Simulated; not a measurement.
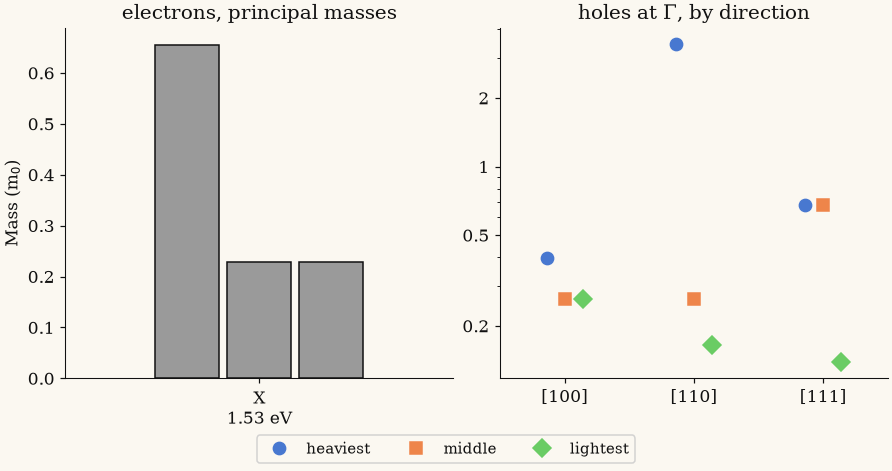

Effective masses at the band extrema of antifluorite-type Be₂C, space group Fm-3m, 3 atoms in the primitive cell, in a cell relaxed beforehand (cubic a = 4.321 Å), in units of the free-electron mass, from finite differences of the levels. Left, the three principal masses of each conduction valley, with its energy above the valence top; right, the masses of the bands that meet at the valence top.

Level of theory: r2SCAN, built-in PAW set, no spin polarisation, no spin-orbit coupling, 10×10×10 k mesh, 500 eV cutoff.

What are the masses of the lowest valley?

It lies at X, 1.53 eV above the valence top, with one mass of 0.655 and two of 0.228. Its 3 equivalent valleys give a density-of-states mass N^(2/3) (m1 m2 m3)^(1/3) = 0.674, and averaged over them a conductivity mass 3/(1/m1 + 1/m2 + 1/m3) = 0.291.

How do the hole masses depend on direction?

Along [100] 0.397, 0.261 and 0.261; along [110] 3.45, 0.261 and 0.165; along [111] 0.68, 0.68 and 0.138.

The PAW data sets were made with another functional. LDA, GGA and most meta-GGA functionals understate gaps. Without spin-orbit coupling the bands that meet at the top aren't the heavy and light holes of experiment. An understated gap makes light masses too light.

The run behind this (3 atoms in its input, 2 SCF iterations) took 1.1 s of wall time on one thread of Intel Xeon 6975P-C (Granite Rapids), with a peak memory of 0.31 GiB. Command: `dft run input.yaml --threads 1 --pin off --max-ram 3072MiB --backend cpu --events-out ev --progress --plain --runs-dir out`. The host was shared, and the program was a development build.
